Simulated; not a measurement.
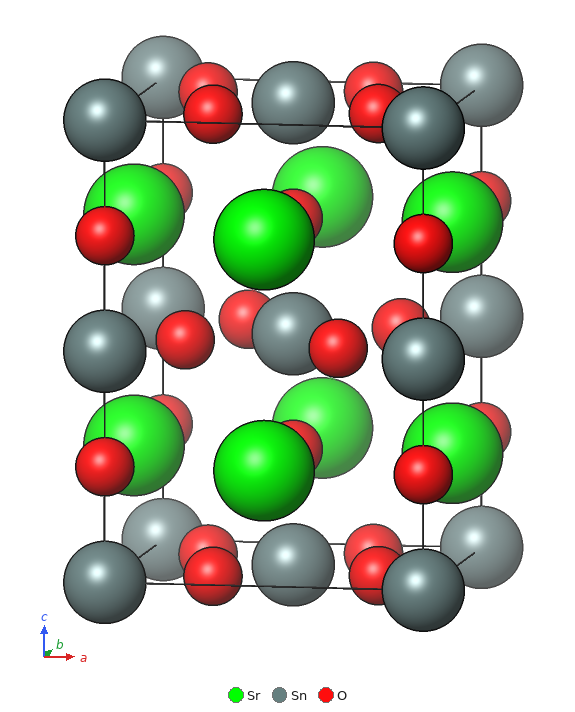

A spheres-only rendering, viewed slightly off an axis. The conventional unit cell is outlined; an atom on or near a face, edge or corner is repeated at each equivalent position.

The cell is given by a = 5.94 Å, b = 5.94 Å, c = 8.55 Å, α = 90.00°, β = 90.00°, γ = 90.00°.

The composition is SrSnO₃.

Question: What kind of lattice is this?

Answer: Body-centred tetragonal.

Question: Space group?

Answer: I4/mcm (No. 140), with Sr on 4b, Sn on 4c, O on 8h and O on 4a.

The model was built from a structure listed in the Materials Project. It was relaxed at fixed volume with DFT PBE, scalar-relativistic, plane waves, PAW.

At this level of theory the cell isn't at rest (stretched, at -10 GPa), so its distances can differ from those at equilibrium, the more so the softer the solid.

The PBE fixed-volume relaxation behind this (10 atoms in its input) took 68 s of wall time on 2 threads of Arm Neoverse V1. The host was shared with other jobs. The program was a development build.
